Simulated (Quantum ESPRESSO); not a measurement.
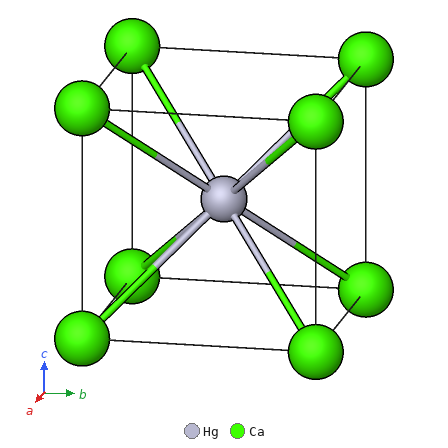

System: CaHg, space group Pm-3m (No. 221). The picture shows the conventional cell.

Input file:
```
&CONTROL
  calculation = 'scf'
  prefix = 'pwscf'
  outdir = './tmp'
  pseudo_dir = './pseudo'
  tprnfor = .true.
  tstress = .true.
  disk_io = 'nowf'
/
&SYSTEM
  ibrav = 0
  nat = 2
  ntyp = 2
  ecutwfc = 60
  ecutrho = 440
  nbnd = 22
  occupations = 'smearing'
  smearing = 'fd'
  degauss = 0.00367493
/
&ELECTRONS
  conv_thr = 4d-10
  electron_maxstep = 120
  mixing_beta = 0.5
/
ATOMIC_SPECIES
Hg   200.5920 Hg_ONCV_PBE-1.0.oncvpsp.upf
Ca    40.0780 Ca_pbe_v1.uspp.F.UPF
CELL_PARAMETERS angstrom
   3.7546546800    0.0000000000    0.0000000000
   0.0000000000    3.7546546800    0.0000000000
   0.0000000000    0.0000000000    3.7546546800
ATOMIC_POSITIONS crystal
Hg     0.5000000000    0.5000000000    0.5000000000
Ca     0.0000000000    0.0000000000    0.0000000000
K_POINTS automatic
7 7 7 0 0 0
```

Command:
```bash
OMP_NUM_THREADS=1 pw.x -in pw.in > pw.out
```

How it was computed, with Quantum ESPRESSO 7.5: plane-wave DFT, no spin polarisation; energies at scaled volumes of the given cell, shape and fractions fixed, counted from the fit's minimum, third-order Birch-Murnaghan fit. Level: PBE.

k mesh 7×7×7; occupations Fermi–Dirac; smearing width 0.05 eV; potentials SSSP 1.3 efficiency PBE; wave cutoff 816.3 eV; density cutoff 5987 eV.

Describe the result: the energy against volume. The volume takes the values 24.88, 25.41, 25.94, 26.47, 26.99, 27.52, 28.05 Å³/atom.

A third-order Birch–Murnaghan fit gives V0 = 27.35 Å³/atom, B0 = 37.1 GPa and B′ = 4.8. The energy is 31.10 meV/atom at volume 24.88 Å³/atom and 1.97 meV/atom at 28.05 Å³/atom; the lowest computed point is at volume 27.52 Å³/atom (0.13 meV/atom), and no other minimum shows.

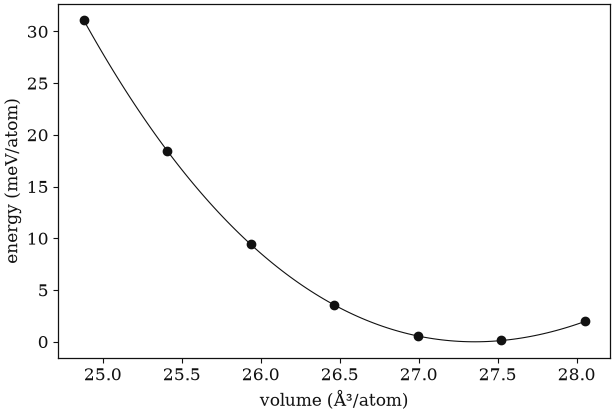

Note: spin-orbit coupling left out, heavy elements.

The PBE equation of state behind this (2 atoms in its input) took 2.5 min of wall time on one thread of Arm Neoverse V2. The host was shared with other jobs.
